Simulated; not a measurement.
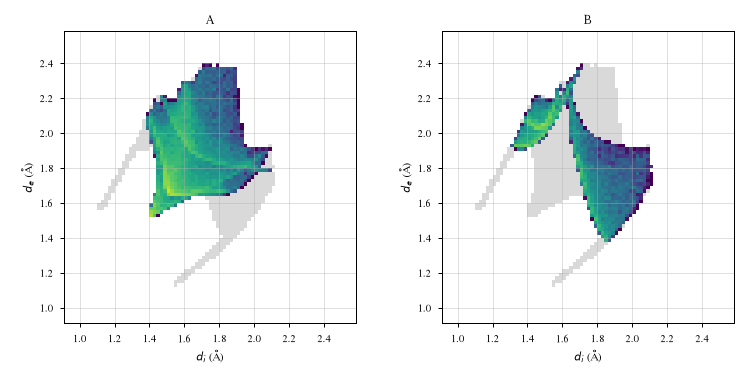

Fingerprint plots of the Hirshfeld surface computed for one IO$_{3}$ unit (covalently bonded non-metal atoms) in KIO₃ in space group R3m, each panel colouring one kind of contact over the whole plot in grey. The kinds are O···K, O···O, in shuffled order.

The surface is where the fragment's share of the procrystal density (the sum of the densities of spherically averaged neutral Hartree-Fock atoms) equals one half. d_i and d_e are the distances from the surface to the nearest nucleus inside and outside. From Rb on the atoms have core potentials, so only their outer electrons count.

Origin of the cell: the end point of a relaxation with DFT r2SCAN, scalar-relativistic, plane waves, PAW.

```
K I O
1.0
     6.23935    0.00000    0.00000
    -3.11968    5.40344    0.00000
     0.00000    0.00000    7.95341
K I O
3 3 9
Direct
  0.33333 0.66667 0.16854
  0.00000 0.00000 0.50187
  0.66667 0.33333 0.83521
  0.33333 0.66667 0.67294
  0.00000 0.00000 0.00627
  0.66667 0.33333 0.33961
  0.70317 0.85159 0.89836
  0.14841 0.29683 0.89836
  0.14841 0.85159 0.89836
  0.36984 0.18492 0.23169
  0.81508 0.63016 0.23169
  0.81508 0.18492 0.23169
  0.03651 0.51825 0.56503
  0.48175 0.96349 0.56503
  0.48175 0.51825 0.56503
```

### Which panel shows which contact, and what share of the surface does each take?

A: O···K, 47 % of the area, smallest d_i + d_e about 2.9 Å. B: O···O, 21 % of the area, smallest d_i + d_e about 3.2 Å.

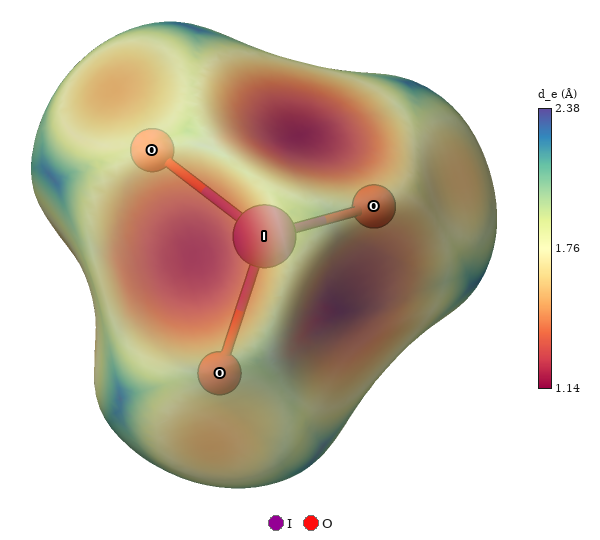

Hirshfeld surface computed for one IO$_{3}$ unit (covalently bonded non-metal atoms) in KIO3 in space group R3m, coloured by d_e.

Run time: the r2SCAN cell relaxation behind this (5 atoms in its input) needed 1.9 min of wall time on one thread of Arm Neoverse V2. The command was `dft run input.yaml --threads 1 --pin off --max-ram 2560MiB --backend cpu --events-out ev --progress --plain --runs-dir out`. The host was shared, so the time is rough. The program was a development build.
